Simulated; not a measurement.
System: Cs, space group P6_3/mmc (No. 194).

The given structure:
```
CELL_PARAMETERS angstrom
5.56591 0.00000 0.00000
-2.78295 4.82022 0.00000
0.00000 0.00000 18.52158
ATOMIC_POSITIONS crystal
Cs 0.00000 0.00000 0.00000
Cs 0.33333 0.66667 0.25000
Cs 0.00000 0.00000 0.50000
Cs 0.66667 0.33333 0.75000
```

Input of one of the runs behind the figure:
```
crystal:
  lattice:
    - [5.5659085693, 0.0, 0.0]
    - [-2.7829542847, 4.8202182162, 0.0]
    - [0.0, 0.0, 18.52157517]
  atoms:
    - { symbol: Cs, position: [0.0, 0.0, 0.0] }
    - { symbol: Cs, position: [0.33333333, 0.66666667, 0.25] }
    - { symbol: Cs, position: [0.0, 0.0, 0.5] }
    - { symbol: Cs, position: [0.66666667, 0.33333333, 0.75] }
basis:
  ecutwfc: 500
kpoints:
  mp_grid: { grid: [9, 9, 4] }
hamiltonian:
  xc: r2scan
scf:
  occupations: { method: gaussian, width: 0.1 }
output:
  forces: true
  stress: true
  eigenvalues: true
relax:
  adjacent_minimum: "off"
  f_tol: 0.005
  max_steps: 80
  cell: { stress_tol: 0.05 }
```

Command:
```bash
dft run input.yaml --threads 1 --pin off --max-ram 2560MiB --backend cpu --events-out ev --progress --plain --runs-dir out
```

Method: third-order Birch-Murnaghan fit to density functional energies at scaled volumes of the given relaxed cell, shape and atoms relaxed at each volume (as far as symmetry leaves them free); energies count from the fitted minimum; plane waves with PAW datasets, Γ-centred k mesh. Level: r2SCAN, no spin polarisation.

wave cutoff 500 eV; k mesh 9×9×4; occupations Gaussian; smearing width 0.1 eV.

Describe the result: the energy above the minimum and pressure against volume. The volume takes the values 116.8, 120.5, 124.2, 128.0, 131.7 Å³/atom.

A third-order Birch–Murnaghan fit gives V0 = 123.94 Å³/atom, B0 = 1.8 GPa and B′ = 3.3. The energy above the minimum is 2.5 meV/atom at volume 116.8 Å³/atom and 2.5 meV/atom at 131.7 Å³/atom; the lowest computed point is at volume 124.2 Å³/atom (0.0 meV/atom). The pressure falls from 0.12 GPa at volume 116.8 Å³/atom to −0.10 GPa at 131.7 Å³/atom, and changes sign near 124.2 Å³/atom. The solid is metallic at every point.

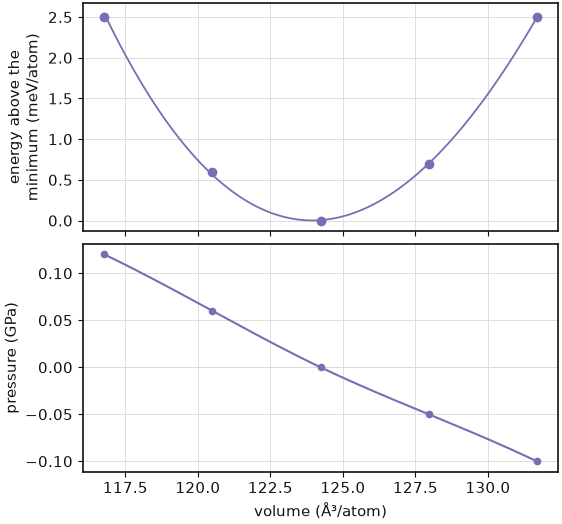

Wall times with 4 atoms in the input, where recorded: r2SCAN fixed-volume relaxation (4 runs), 1.9 to 2.2 min each; r2SCAN cell relaxation, 2.2 min. They ran on one thread of Arm Neoverse V2. Each time covers all that its run computed. The hosts were shared with other jobs. The program was a development build.
